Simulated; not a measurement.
**AlRu: a changed input and its effect**

System: AlRu (2 atoms in the cell).
Method of run 1: DFT, PBEsol, dispersion d4, plane waves, PAW, Ueff = 3 eV on Ru d, no spin polarisation.

The structure derives from an entry of the Crystallography Open Database. Text and figures count atoms from 1; the logs count them from 0 in places.

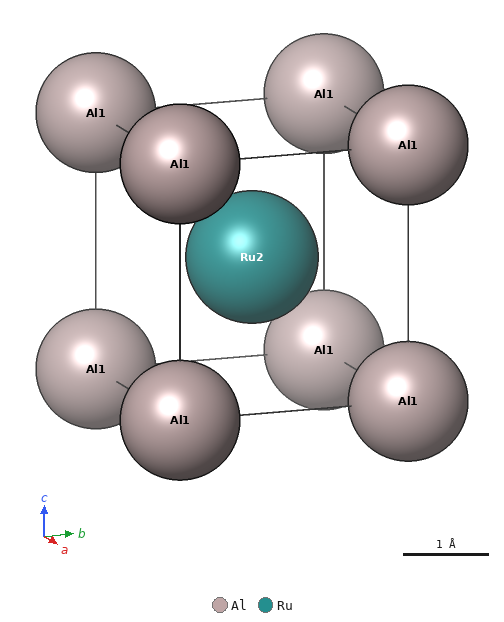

The input geometry (spheres-only view of the cell of the calculation, seen slightly off an axis; atoms are numbered from 1 in the order of the input).

**Input, run 1**
```yaml
crystal:
  lattice:
    - [2.8621655518, 0.0, 0.0]
    - [0.0, 2.8621655518, 0.0]
    - [0.0, 0.0, 3.0964332027]
  atoms:
    - { symbol: Al, position: [0.0, 0.0, 0.0] }
    - { symbol: Ru, position: [0.5, 0.5, 0.5] }
basis:
  ecutwfc: 420
kpoints:
  mp_grid: { grid: [12, 12, 11] }
hamiltonian:
  xc: pbesol
  hubbard: { sites: [{ species: Ru, l: d, u_eff: 3.0 }], double_counting: amf }
  dispersion: d4
scf:
  occupations: { method: gaussian, width: 0.1 }
output:
  forces: true
  eigenvalues: true
  stress: true
```

Launched with:
```bash
dft run input.yaml --threads 4 --pin off --max-ram 10240MiB --backend cpu --events-out ev --progress --plain --runs-dir out
```

Hardware: 4 threads of Intel Xeon @ 2.50GHz (Skylake/Cascade Lake), 12 GiB of memory available, shared host.

**Output, shortened to warnings, some set-up lines, iterations and results (run 1)**
```
Basis set: ecut = 420 eV, 487 PW (Γ), exchange–correlation on 40×40×48 points (8 copies of the dense FFT grid, shifted against one another)
Symmetry: 16 space group operations
k-points: 168 of 1584
Initial density: superposition of atomic densities (chi_scale 0.1, normalization cell, long waves kept (reshape's long-wave potential 0.00 eV rms))
[...]
SCF iter   1: F=—  HF=-6343.846255 eV  |F-HF|=—  |Δ(HF+E_count)|=         —  Δρ=1.21e-1  dr2=4.29e0  ethr=3.10e-3  ⟨swp⟩=5.0  Hψ=11647  notcnv=0
SCF iter   2: F=—  HF=-6342.863719 eV  |F-HF|=—  |Δ(HF+E_count)|=   9.83e-1  Δρ=3.24e-2  dr2=1.44e-1  ethr=3.10e-3  ⟨swp⟩=2.0  Hψ=5820  notcnv=0  defer=39
SCF iter   3: F=—  HF=-6342.850145 eV  |F-HF|=—  |Δ(HF+E_count)|=   1.36e-2  Δρ=1.43e-2  dr2=1.90e-2  ethr=7.58e-4  ⟨swp⟩=2.1  Hψ=3493  notcnv=0  defer=32
SCF iter   4: F=—  HF=-6342.858974 eV  |F-HF|=—  |Δ(HF+E_count)|=   8.83e-3  Δρ=2.42e-3  dr2=8.92e-4  ethr=1.00e-4  ⟨swp⟩=2.1  Hψ=3883  notcnv=0  defer=31
SCF iter   5: F=—  HF=-6342.859270 eV  |F-HF|=—  |Δ(HF+E_count)|=   2.95e-4  Δρ=8.85e-4  dr2=1.43e-4  ethr=4.69e-6  ⟨swp⟩=2.3  Hψ=3744  notcnv=0  defer=27
SCF iter   6: F=—  HF=-6342.859288 eV  |F-HF|=—  |Δ(HF+E_count)|=   1.78e-5  Δρ=2.90e-4  dr2=2.32e-5  ethr=7.55e-7  ⟨swp⟩=2.4  Hψ=3729  notcnv=0  defer=27
SCF iter   7: F=—  HF=-6342.859286 eV  |F-HF|=—  |Δ(HF+E_count)|=   1.56e-6  Δρ=3.01e-5  dr2=5.86e-8  ethr=5.26e-10  ⟨swp⟩=5.2  Hψ=11798  notcnv=0
SCF iter   8: F=-6342.859286 eV  HF=-6342.859286 eV  |F-HF|=2.83e-9  |Δ(HF+E_count)|=   5.01e-8  Δρ=5.83e-6  dr2=1.84e-9  ethr=3.08e-10  ⟨swp⟩=3.0  Hψ=7936  notcnv=0
SCF 1 converged in 8 iterations: F = -6342.859286 eV  dr2 = 1.84e-9
SCF converged after 8 iterations
Free energy (F): -6342.859286 eV
Harris-Foulkes:  -6342.859286 eV  (|F-HF|=2.83e-9)
Internal energy: -6342.852002 eV  (E = F + TS)
E sigma→0 (E₀):  -6342.855644 eV
Entropy (-TS):   -0.007284 eV (-3.642 meV/atom)
Fermi energy:    17.033676 eV
--- Per-component energies (eV) ---
  E_band       = -103.142321
  E_kinetic    = 546.277262
  E_local      = -1752.828600  (includes V_loc(G=0)·N_el)
  E_nonlocal   = 357.070311
  E_hartree    = 623.193596
  E_xc         = -231.956505
  E_vxc        = -271.843705  (∫ρ·V_xc dr)
  E_hubbard    = -0.090288  (on-site DFT+U / exact-exchange correction)
  E_vhub       = -0.180582  (the Hubbard potential's part of the band-sum identity)
  E_paw        = -3855.684571  (= ΣΔE_a)
  E_vpaw       = -228.023446  (= ΣTr[D̂ρ^β])
  E_aug_tail   = -0.000193  (compensation charges beyond the density's cutoff)
  E_ewald      = -2028.527511
  E_disp       = -0.577938  (pairwise vdW)
  E_core_change = 0.272435  (= ΣΔE_core)
  E_smearing   = -0.007284  (= −TS)
  E_closure    = -0.000000  (closes the sum)
  Σ components = -6342.859286   (vs F -6342.859286, Δ=0.00e0)
DFT+U double counting: amf (around mean field; hamiltonian.hubbard.double_counting)
--- Forces (eV/Å), atoms counted from 1 ---
  atom   1  Al    -0.00000000     0.00000000     0.00000000
  atom   2  Ru     0.00000000     0.00000000     0.00000000
  max |Σ_I F_I| component: 5.00e-29 eV/Å
--- Stress (GPa, compression-positive) ---
       11.839363       0.000000       0.000000
        0.000000      11.839363       0.000000
        0.000000       0.000000      -3.147184
  P = ⅓ Tr σ = 6.8438 GPa (68.438 kbar)
Occupation matrices written to [file]
```

For run 2 the input was changed thus:
```diff
-  hubbard: { sites: [{ species: Ru, l: d, u_eff: 3.0 }], double_counting: amf }
-  dispersion: d4
```

How does run 2 compare with run 1?

The total energies belong to different models, so their difference says nothing on which is more stable or more accurate. The pressure goes from 6.84 to 9.87 GPa. The SCF takes 6 iterations against 8. The two runs start from different initial densities, which also moves the count.

**Output, shortened to warnings, some set-up lines, iterations and results (run 2)**
```
Basis set: ecut = 420 eV, 487 PW (Γ), exchange–correlation on 40×40×48 points (8 copies of the dense FFT grid, shifted against one another)
Symmetry: 16 space group operations
k-points: 168 of 1584
Initial density: superposition of atomic densities (neutral atoms: chi_scale 0, normalization atom), corrected by the library's trained network
[...]
SCF iter   1: F=—  HF=-6342.229302 eV  |F-HF|=—  |Δ(HF+E_count)|=         —  Δρ=1.05e-2  dr2=2.77e-2  ethr=1.77e-3  ⟨swp⟩=5.0  Hψ=12635  notcnv=0
SCF iter   2: F=—  HF=-6342.224730 eV  |F-HF|=—  |Δ(HF+E_count)|=   4.57e-3  Δρ=5.81e-3  dr2=9.76e-3  ethr=1.46e-4  ⟨swp⟩=1.1  Hψ=3705  notcnv=0
SCF iter   3: F=—  HF=-6342.222455 eV  |F-HF|=—  |Δ(HF+E_count)|=   2.28e-3  Δρ=5.68e-4  dr2=6.37e-5  ethr=5.14e-5  ⟨swp⟩=2.5  Hψ=3394  notcnv=0
SCF iter   4: F=—  HF=-6342.222460 eV  |F-HF|=—  |Δ(HF+E_count)|=   5.67e-6  Δρ=1.46e-4  dr2=3.54e-6  ethr=3.35e-7  ⟨swp⟩=2.0  Hψ=3449  notcnv=0  defer=1
SCF iter   5: F=—  HF=-6342.222460 eV  |F-HF|=—  |Δ(HF+E_count)|=   4.61e-7  Δρ=3.97e-5  dr2=3.25e-7  ethr=1.86e-8  ⟨swp⟩=2.5  Hψ=3774  notcnv=0  defer=1
SCF iter   6: F=-6342.222460 eV  HF=-6342.222460 eV  |F-HF|=9.24e-10  |Δ(HF+E_count)|=   1.02e-7  Δρ=4.65e-6  dr2=1.46e-9  ethr=5.26e-10  ⟨swp⟩=5.1  Hψ=9185  notcnv=0
SCF 1 converged in 6 iterations: F = -6342.222460 eV  dr2 = 1.46e-9
SCF converged after 6 iterations
Free energy (F): -6342.222460 eV
Harris-Foulkes:  -6342.222460 eV  (|F-HF|=9.24e-10)
Internal energy: -6342.215096 eV  (E = F + TS)
E sigma→0 (E₀):  -6342.218778 eV
Entropy (-TS):   -0.007364 eV (-3.682 meV/atom)
Fermi energy:    17.071093 eV
--- Per-component energies (eV) ---
  E_band       = -103.251224
  E_kinetic    = 546.112156
  E_local      = -1752.401948  (includes V_loc(G=0)·N_el)
  E_nonlocal   = 356.994777
  E_hartree    = 622.902926
  E_xc         = -231.930153
  E_vxc        = -271.807769  (∫ρ·V_xc dr)
  E_paw        = -3855.637584  (= ΣΔE_a)
  E_vpaw       = -227.954508  (= ΣTr[D̂ρ^β])
  E_aug_tail   = -0.000193  (compensation charges beyond the density's cutoff)
  E_ewald      = -2028.527511
  E_core_change = 0.272435  (= ΣΔE_core)
  E_smearing   = -0.007364  (= −TS)
  E_closure    = -0.000000  (closes the sum)
  Σ components = -6342.222460   (vs F -6342.222460, Δ=0.00e0)
--- Forces (eV/Å), atoms counted from 1 ---
  atom   1  Al    -0.00000000    -0.00000000     0.00000000
  atom   2  Ru     0.00000000     0.00000000     0.00000000
  max |Σ_I F_I| component: 4.33e-29 eV/Å
--- Stress (GPa, compression-positive) ---
       14.777633       0.000000       0.000000
        0.000000      14.777633       0.000000
        0.000000       0.000000       0.048925
  P = ⅓ Tr σ = 9.8681 GPa (98.681 kbar)
```

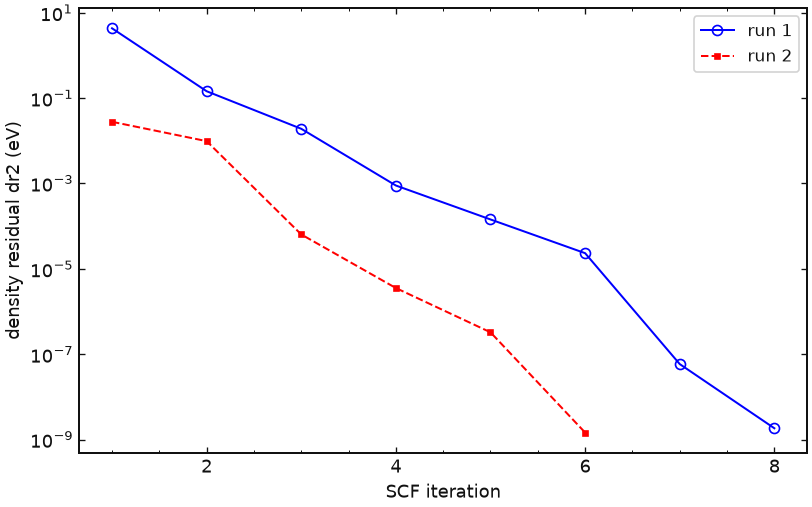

Convergence of the two runs: density residual dr2 against the SCF iteration. Run 1 takes 8 iterations in all, and run 2 takes 6.

**The two runs side by side**

| quantity | run 1 | run 2 |
| --- | --- | --- |
| outcome | converged | converged |
| free energy per atom (eV) | −3171.4296 | −3171.1112 |
| energy per atom, smearing taken to zero (eV) | −3171.4278 | −3171.1094 |
| gap on the mesh (eV) | 0.00 | 0.00 |
| pressure (GPa) | 6.84 | 9.87 |
| largest force (eV/Å) | 0.000 | 0.000 |
| SCF iterations | 8 | 6 |
| irreducible k-points | 168 | 168 |
| plane waves at Γ | 487 | 487 |
| wall time (shared host) | 3.4 s | 1.6 s |
